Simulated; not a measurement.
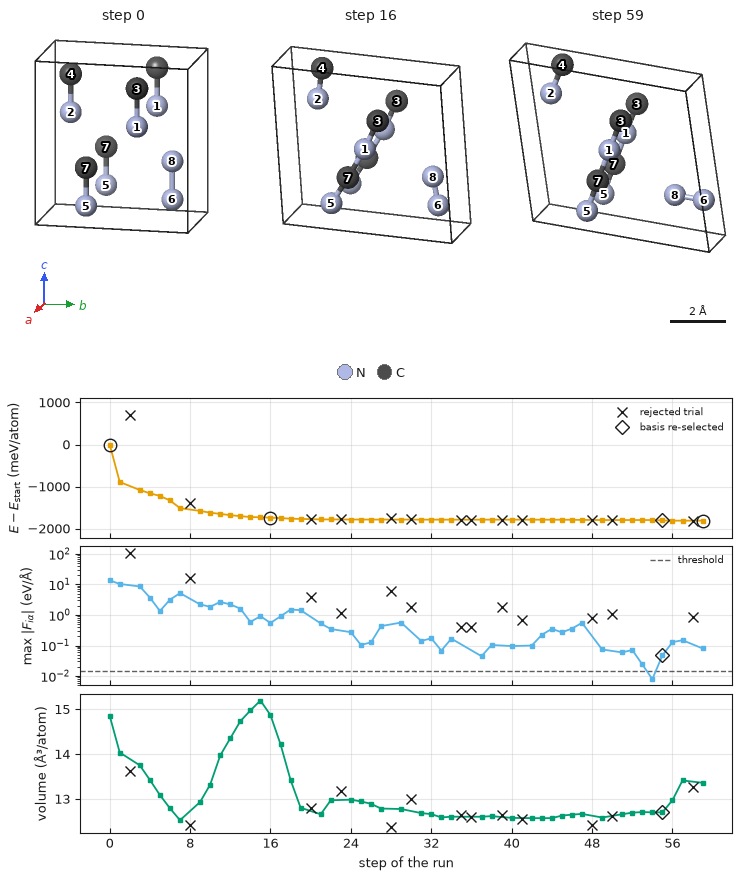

Frames of a relaxation of crystalline C3N5 (set up in Pm), marked on the history of the run. A ball-and-stick model of the cell of the calculation, seen slightly off an axis.

Case: 3 of 8 N sites taken by C, cell and atoms relaxed.

All numbers below come from an electronic-structure code, DFT PBE+D3(BJ), scalar-relativistic, plane waves, PAW. Set-up: plane-wave cutoff 420 eV; k-point mesh 8 × 4 × 4; occupations gaussian; smearing width 0.02 eV; no spin polarisation; cell and atoms relaxed; force threshold 0.015 eV/Å; at most 60 steps.

Q: Describe the path.

A: The relaxation stopped without meeting its thresholds, so the last structure isn't shown to be converged. Over 45 accepted moves (59 points after the start) the energy falls by 1812 meV per atom. Largest force component: 14 eV/Å at the start, 0.08 eV/Å at the end. The pressure goes from −30.97 to −0.19 GPa. The line search rejected the trial steps at points 2, 8, 20, 23, 28, 30, 35, 36 and more of the run, counted from 0. The SCF was repeated once at an unchanged geometry on a basis and grid sized afresh for the cell, which shifted the energy by 9.6 meV per atom at most. The largest move relative to the cell is that of N1, 1.08 Å along [0 −2 −1]. By element the largest moves are N 1.08 Å, C 0.80 Å. Cell: a 3.327 → 2.707 Å (−18.6 %), b 5.762 → 6.704 Å (+16.4 %), c 6.201 → 6.110 Å (−1.5 %), α 90.0° → 105.4°. Volume −10.1 %. Among the contacts that change: N1–C7 2.535 → 1.262 Å, C4–N5 2.535 → 1.662 Å, N6–N8 1.446 → 1.097 Å, N2–C4 1.446 → 1.190 Å. New near contacts form: C4–N5 (2.53 → 1.66 Å), N1–C7 (2.53 → 1.26 Å). The space group stays Pm (No. 6). Cost: 9.3 min on 1 thread of Intel(R) Xeon(R) 6975P-C (Granite Rapids), on a shared host, peak memory 0.46 GiB. Energy changes below include the shifts from bases selected anew. From step 0 to 16: N1 moves most (1.03 Å), volume +0.1 %, energy −1741 meV per atom. From step 16 to 59: N6 moves most (0.71 Å), volume −10.2 %, energy −71.6 meV per atom.

| step | E − E(0), meV/atom | largest force component, eV/Å | pressure, GPa | volume, Å³/atom | note |
| --- | --- | --- | --- | --- | --- |
| 0 | 0.00 | 13.6132 | -30.97 | 14.856 |  |
| 1 | -891.10 | 10.3649 | -20.46 | 14.036 |  |
| 2 | 695.65 | 110.0857 | 77.04 | 13.624 | rejected |
| 3 | -1082.79 | 8.5888 | -11.34 | 13.750 |  |
| 4 | -1160.19 | 3.7170 | -0.79 | 13.424 |  |
| 5 | -1223.55 | 1.3503 | 0.11 | 13.087 |  |
| 6 | -1330.51 | 3.1717 | -0.79 | 12.791 |  |
| 7 | -1513.81 | 5.1973 | 1.34 | 12.526 |  |
| 8 | -1385.63 | 16.4159 | 16.98 | 12.408 | rejected |
| 9 | -1580.22 | 2.2148 | -0.87 | 12.933 |  |
| 10 | -1622.18 | 1.8554 | 0.33 | 13.320 |  |
| 13 | -1704.90 | 1.6132 | -1.59 | 14.734 |  |
| 15 | -1731.92 | 0.9121 | -0.01 | 15.196 |  |
| 18 | -1764.51 | 1.5078 | -0.31 | 13.423 |  |
| 20 | -1764.18 | 3.9425 | -2.53 | 12.806 | rejected |
| 23 | -1781.02 | 1.1820 | -1.38 | 13.184 | rejected |
| 25 | -1784.77 | 0.1045 | -0.30 | 12.945 |  |
| 28 | -1755.92 | 5.8727 | -3.69 | 12.374 | rejected |
| 31 | -1786.70 | 0.1408 | -0.06 | 12.685 |  |
| 33 | -1787.68 | 0.0682 | -0.02 | 12.588 |  |
| 36 | -1787.67 | 0.3951 | -0.33 | 12.606 | rejected |
| 38 | -1787.82 | 0.1042 | 0.03 | 12.617 |  |
| 41 | -1788.07 | 0.6782 | -0.64 | 12.550 | rejected |
| 44 | -1788.77 | 0.3518 | -0.27 | 12.573 |  |
| 46 | -1791.00 | 0.3590 | -0.44 | 12.650 |  |
| 49 | -1796.65 | 0.0742 | 0.11 | 12.586 |  |
| 51 | -1796.70 | 0.0593 | 0.04 | 12.660 |  |
| 54 | -1796.73 | 0.0079 | 0.01 | 12.701 |  |
| 56 | -1811.44 | 0.1287 | 0.28 | 12.972 |  |
| 59 | -1812.16 | 0.0801 | -0.19 | 13.361 |  |
